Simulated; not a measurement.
**Si$_{16}$C$_{15}$N: geometry relaxation (part 3 of 3)**

Continued. System: Si$_{16}$C$_{15}$N (defect cell, 32 atoms in the cell). Method: DFT PBEsol, scalar-relativistic, plane waves, PAW, spin-polarised; cutoff 420 eV, 2×2×2 k-mesh, Gaussian smearing of 0.02 eV, collinear spins. The structure derives from a Materials Project entry. It belongs to a series of runs on one base structure; here: N_C, charge +0, atoms relaxed at the host's cell.

**File populations.tsv, continued**
```
12	Si	1_3P	-	1.044238	1.025230
13	Si	0_3S	-	0.453807	0.452137
13	Si	1_3P	-	1.044238	1.025230
14	Si	0_3S	-	0.453807	0.452137
14	Si	1_3P	-	1.044238	1.025230
15	Si	0_3S	-	0.453807	0.452137
15	Si	1_3P	-	1.044238	1.025230
16	N	0_2S	-	0.734324	0.720758
16	N	1_2P	-	2.169047	2.171637
17	C	0_2S	-	0.585225	0.578327
17	C	1_2P	-	1.897690	1.901748
18	C	0_2S	-	0.585225	0.578327
18	C	1_2P	-	1.897690	1.901748
19	C	0_2S	-	0.590580	0.580484
19	C	1_2P	-	1.893515	1.896622
20	C	0_2S	-	0.585225	0.578327
20	C	1_2P	-	1.897690	1.901748
21	C	0_2S	-	0.590580	0.580484
21	C	1_2P	-	1.893515	1.896622
22	C	0_2S	-	0.585225	0.578327
22	C	1_2P	-	1.897690	1.901748
23	C	0_2S	-	0.585225	0.578327
23	C	1_2P	-	1.897690	1.901748
24	C	0_2S	-	0.585225	0.578327
24	C	1_2P	-	1.897690	1.901748
25	C	0_2S	-	0.585225	0.578327
25	C	1_2P	-	1.897690	1.901748
26	C	0_2S	-	0.585225	0.578327
26	C	1_2P	-	1.897690	1.901748
27	C	0_2S	-	0.590580	0.580484
27	C	1_2P	-	1.893515	1.896622
28	C	0_2S	-	0.585225	0.578327
28	C	1_2P	-	1.897690	1.901748
29	C	0_2S	-	0.585225	0.578327
29	C	1_2P	-	1.897690	1.901748
30	C	0_2S	-	0.585225	0.578327
30	C	1_2P	-	1.897690	1.901748
31	C	0_2S	-	0.585225	0.578327
31	C	1_2P	-	1.897690	1.901748
```

**Trajectory as extended XYZ (Å, eV, eV/Å), 4 frames, from step=1 to step=4**
```
32
Lattice="4.3568 -4.3568 4.3568 -4.3568 -4.3568 -4.3568 4.3568 4.3568 -4.3568" Properties=species:S:1:pos:R:3:forces:R:3 step=1 energy=-14031.68139
Si    3.2676   -1.0892   -3.2676    0.5192  -0.5192  -0.5192
Si    3.2676   -3.2676   -1.0892    0.0027   0.0383   0.0027
Si    5.4460   -1.0892   -1.0892   -0.0383  -0.0027   0.0027
Si   -1.0892   -1.0892   -3.2676    0.0383  -0.0027  -0.0027
Si    1.0892    1.0892   -3.2676   -0.5192   0.5192  -0.5192
Si    3.2676    3.2676   -3.2676    0.0027  -0.0383  -0.0027
Si   -1.0892   -3.2676   -1.0892    0.0027   0.0027   0.0383
Si    1.0892   -1.0892   -1.0892   -0.5192  -0.5192   0.5192
Si    3.2676    1.0892   -1.0892    0.5192   0.5192   0.5192
Si    1.0892   -1.0892   -5.4460   -0.0027  -0.0027   0.0383
Si    1.0892   -3.2676    1.0892   -0.0383   0.0027  -0.0027
Si    3.2676   -1.0892    1.0892    0.0027  -0.0027  -0.0383
Si    1.0892   -3.2676   -3.2676   -0.0027   0.0383  -0.0027
Si    3.2676   -3.2676    3.2676    0.0383   0.0027   0.0027
Si    1.0892   -5.4460   -1.0892   -0.0027  -0.0383   0.0027
Si   -3.2676   -3.2676   -3.2676   -0.0027   0.0027  -0.0383
N     2.1784    0.0000   -2.1784    0.0000   0.0000   0.0000
C     2.1784   -2.1784    0.0000    0.1054   0.3549  -0.3549
C     4.3568    0.0000    0.0000   -0.3549  -0.1054  -0.3549
C     2.1784   -4.3568    2.1784    0.0000   0.0000   0.0000
C     4.3568   -2.1784    2.1784    0.3549  -0.3549   0.1054
C     2.1784   -4.3568   -2.1784    0.0000   0.0000   0.0000
C     2.1784    2.1784   -4.3568    0.1054  -0.3549   0.3549
C    -4.3568   -4.3568   -4.3568    0.3549   0.1054  -0.3549
C    -2.1784   -2.1784   -4.3568   -0.1054  -0.3549  -0.3549
C     0.0000    0.0000   -4.3568    0.3549  -0.1054   0.3549
C     4.3568    2.1784   -2.1784   -0.3549  -0.3549  -0.1054
C    -2.1784   -4.3568   -2.1784    0.0000   0.0000   0.0000
C     0.0000   -2.1784   -2.1784    0.3549   0.3549  -0.1054
C     2.1784   -2.1784   -4.3568   -0.1054   0.3549   0.3549
C     0.0000   -4.3568    0.0000   -0.3549   0.1054   0.3549
C     4.3568   -2.1784   -2.1784   -0.3549   0.3549   0.1054
32
Lattice="4.3568 -4.3568 4.3568 -4.3568 -4.3568 -4.3568 4.3568 4.3568 -4.3568" Properties=species:S:1:pos:R:3:forces:R:3 step=2 energy=-14031.75265
Si    3.2747   -1.0963   -3.2747    0.2153  -0.2153  -0.2153
Si    3.2723   -3.2738   -1.0845   -0.0287   0.0900  -0.0287
Si    5.4522   -1.0939   -1.0845   -0.0900   0.0287  -0.0287
Si   -1.0954   -1.0939   -3.2723    0.0900   0.0287   0.0287
Si    1.0821    1.0963   -3.2747   -0.2153   0.2153  -0.2153
Si    3.2723    3.2738   -3.2723   -0.0287  -0.0900   0.0287
Si   -1.0845   -3.2629   -1.0954   -0.0287  -0.0287   0.0900
Si    1.0821   -1.0963   -1.0821   -0.2153  -0.2153   0.2153
Si    3.2747    1.0963   -1.0821    0.2153   0.2153   0.2153
Si    1.0845   -1.0939   -5.4522    0.0287   0.0287   0.0900
Si    1.0954   -3.2629    1.0845   -0.0900  -0.0287   0.0287
Si    3.2723   -1.0939    1.0954   -0.0287   0.0287  -0.0900
Si    1.0845   -3.2738   -3.2723    0.0287   0.0900   0.0287
Si    3.2614   -3.2629    3.2723    0.0900  -0.0287  -0.0287
Si    1.0845   -5.4398   -1.0845    0.0287  -0.0900  -0.0287
Si   -3.2723   -3.2629   -3.2614    0.0287  -0.0287  -0.0900
N     2.1784    0.0000   -2.1784    0.0000   0.0000   0.0000
C     2.1873   -2.1710   -0.0074   -0.0398   0.1291  -0.1291
C     4.3494   -0.0089   -0.0074   -0.1291   0.0398  -0.1291
C     2.1784   -4.3568    2.1784    0.0000   0.0000   0.0000
C     4.3642   -2.1858    2.1873    0.1291  -0.1291  -0.0398
C     2.1784   -4.3568   -2.1784    0.0000   0.0000   0.0000
C     2.1873    2.1710   -4.3494   -0.0398  -0.1291   0.1291
C    -4.3494   -4.3479   -4.3642    0.1291  -0.0398  -0.1291
C    -2.1873   -2.1858   -4.3642    0.0398  -0.1291  -0.1291
C     0.0074   -0.0089   -4.3494    0.1291   0.0398   0.1291
C     4.3494    2.1710   -2.1873   -0.1291  -0.1291   0.0398
C    -2.1784   -4.3568   -2.1784    0.0000   0.0000   0.0000
C     0.0074   -2.1710   -2.1873    0.1291   0.1291   0.0398
C     2.1695   -2.1710   -4.3494    0.0398   0.1291   0.1291
C    -0.0074   -4.3479    0.0074   -0.1291  -0.0398   0.1291
C     4.3494   -2.1710   -2.1695   -0.1291   0.1291  -0.0398
32
Lattice="4.3568 -4.3568 4.3568 -4.3568 -4.3568 -4.3568 4.3568 4.3568 -4.3568" Properties=species:S:1:pos:R:3:forces:R:3 step=3 energy=-14031.77041
Si    3.2811   -1.1027   -3.2811    0.0053  -0.0053  -0.0053
Si    3.2707   -3.2688   -1.0861   -0.0107   0.0117  -0.0107
Si    5.4472   -1.0923   -1.0861   -0.0117   0.0107  -0.0107
Si   -1.0904   -1.0923   -3.2707    0.0117   0.0107   0.0107
Si    1.0757    1.1027   -3.2811   -0.0053   0.0053  -0.0053
Si    3.2707    3.2688   -3.2707   -0.0107  -0.0117   0.0107
Si   -1.0861   -3.2645   -1.0904   -0.0107  -0.0107   0.0117
Si    1.0757   -1.1027   -1.0757   -0.0053  -0.0053   0.0053
Si    3.2811    1.1027   -1.0757    0.0053   0.0053   0.0053
Si    1.0861   -1.0923   -5.4472    0.0107   0.0107   0.0117
Si    1.0904   -3.2645    1.0861   -0.0117  -0.0107   0.0107
Si    3.2707   -1.0923    1.0904   -0.0107   0.0107  -0.0117
Si    1.0861   -3.2688   -3.2707    0.0107   0.0117   0.0107
Si    3.2664   -3.2645    3.2707    0.0117  -0.0107  -0.0107
Si    1.0861   -5.4448   -1.0861    0.0107  -0.0117  -0.0107
Si   -3.2707   -3.2645   -3.2664    0.0107  -0.0107  -0.0117
N     2.1784    0.0000   -2.1784    0.0000   0.0000   0.0000
C     2.1823   -2.1679   -0.0105    0.0164  -0.0021   0.0021
C     4.3463   -0.0039   -0.0105    0.0021  -0.0164   0.0021
C     2.1784   -4.3568    2.1784    0.0000   0.0000   0.0000
C     4.3673   -2.1889    2.1823   -0.0021   0.0021   0.0164
C     2.1784   -4.3568   -2.1784    0.0000   0.0000   0.0000
C     2.1823    2.1679   -4.3463    0.0164   0.0021  -0.0021
C    -4.3463   -4.3529   -4.3673   -0.0021   0.0164   0.0021
C    -2.1823   -2.1889   -4.3673   -0.0164   0.0021   0.0021
C     0.0105   -0.0039   -4.3463   -0.0021  -0.0164  -0.0021
C     4.3463    2.1679   -2.1823    0.0021   0.0021  -0.0164
C    -2.1784   -4.3568   -2.1784    0.0000   0.0000   0.0000
C     0.0105   -2.1679   -2.1823   -0.0021  -0.0021  -0.0164
C     2.1745   -2.1679   -4.3463   -0.0164  -0.0021  -0.0021
C    -0.0105   -4.3529    0.0105    0.0021   0.0164  -0.0021
C     4.3463   -2.1679   -2.1745    0.0021  -0.0021   0.0164
32
Lattice="4.3568 -4.3568 4.3568 -4.3568 -4.3568 -4.3568 4.3568 4.3568 -4.3568" Properties=species:S:1:pos:R:3:forces:R:3 step=4 energy=-14031.77041
Si    3.2811   -1.1027   -3.2811    0.0053  -0.0053  -0.0053
Si    3.2707   -3.2688   -1.0861   -0.0107   0.0117  -0.0107
Si    5.4472   -1.0923   -1.0861   -0.0117   0.0107  -0.0107
Si   -1.0904   -1.0923   -3.2707    0.0117   0.0107   0.0107
Si    1.0757    1.1027   -3.2811   -0.0053   0.0053  -0.0053
Si    3.2707    3.2688   -3.2707   -0.0107  -0.0117   0.0107
Si   -1.0861   -3.2645   -1.0904   -0.0107  -0.0107   0.0117
Si    1.0757   -1.1027   -1.0757   -0.0053  -0.0053   0.0053
Si    3.2811    1.1027   -1.0757    0.0053   0.0053   0.0053
Si    1.0861   -1.0923   -5.4472    0.0107   0.0107   0.0117
Si    1.0904   -3.2645    1.0861   -0.0117  -0.0107   0.0107
Si    3.2707   -1.0923    1.0904   -0.0107   0.0107  -0.0117
Si    1.0861   -3.2688   -3.2707    0.0107   0.0117   0.0107
Si    3.2664   -3.2645    3.2707    0.0117  -0.0107  -0.0107
Si    1.0861   -5.4448   -1.0861    0.0107  -0.0117  -0.0107
Si   -3.2707   -3.2645   -3.2664    0.0107  -0.0107  -0.0117
N     2.1784    0.0000   -2.1784    0.0000   0.0000   0.0000
C     2.1823   -2.1679   -0.0105    0.0164  -0.0021   0.0021
C     4.3463   -0.0039   -0.0105    0.0021  -0.0164   0.0021
C     2.1784   -4.3568    2.1784    0.0000   0.0000   0.0000
C     4.3673   -2.1889    2.1823   -0.0021   0.0021   0.0164
C     2.1784   -4.3568   -2.1784    0.0000   0.0000   0.0000
C     2.1823    2.1679   -4.3463    0.0164   0.0021  -0.0021
C    -4.3463   -4.3529   -4.3673   -0.0021   0.0164   0.0021
C    -2.1823   -2.1889   -4.3673   -0.0164   0.0021   0.0021
C     0.0105   -0.0039   -4.3463   -0.0021  -0.0164  -0.0021
C     4.3463    2.1679   -2.1823    0.0021   0.0021  -0.0164
C    -2.1784   -4.3568   -2.1784    0.0000   0.0000   0.0000
C     0.0105   -2.1679   -2.1823   -0.0021  -0.0021  -0.0164
C     2.1745   -2.1679   -4.3463   -0.0164  -0.0021  -0.0021
C    -0.0105   -4.3529    0.0105    0.0021   0.0164  -0.0021
C     4.3463   -2.1679   -2.1745    0.0021  -0.0021   0.0164
```

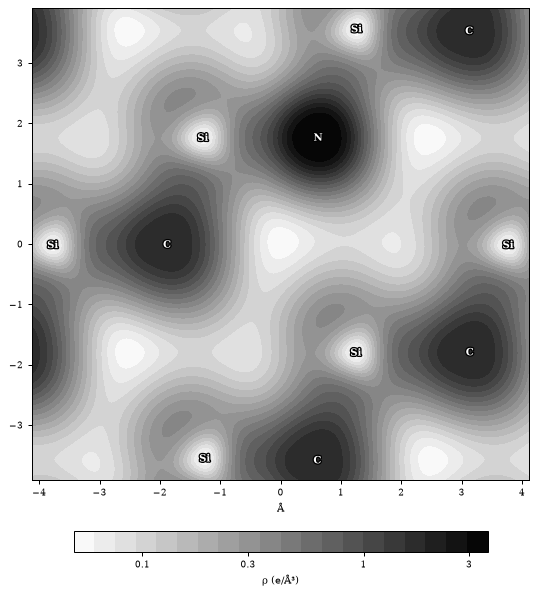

Valence electron density on the (101̄) plane of the calculation cell. Atoms in the plane: Si, N and C. Si–C (1.87 Å): ρ at the midpoint is about 0.91 e/Å³. Si–N (1.91 Å): ρ is about 0.79 e/Å³ halfway. Away from the nuclei the density in this plane falls to 0.05 e/Å³ at its lowest. In a PAW calculation such maps are meaningful between the atoms, not at the nuclei.

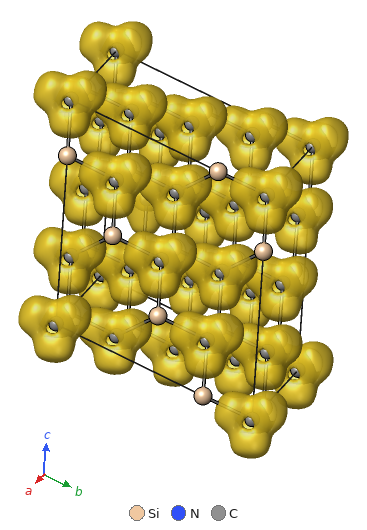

Isosurface of the electron localisation function at 0.7 (yellow), seen slightly off an axis. Only the valence region is drawn (cores and ρ < 0.01 e/Å³ removed). Sticks mark near contacts. The outline is the calculation cell. Values along the shortest contacts: Si–C (1.87 Å): the ELF peaks at about 0.95 between the atoms, which marks localised, shared-pair bonding. Si–N (1.91 Å): the ELF peaks at about 0.90 between the atoms, which marks a polar covalent bond.

A run of the PBEsol relaxation behind this (32 atoms in its input) took 12 s of wall time on 8 threads of AMD EPYC 7B13 (Zen 3), with a peak memory of 1 GiB. Launch command: `dft run input.yaml --threads 8 --pin off --max-ram 16384MiB --backend cpu --events-out ev --progress --plain --runs-dir out`. The machine was shared, so the time is rough. The program was a development build.
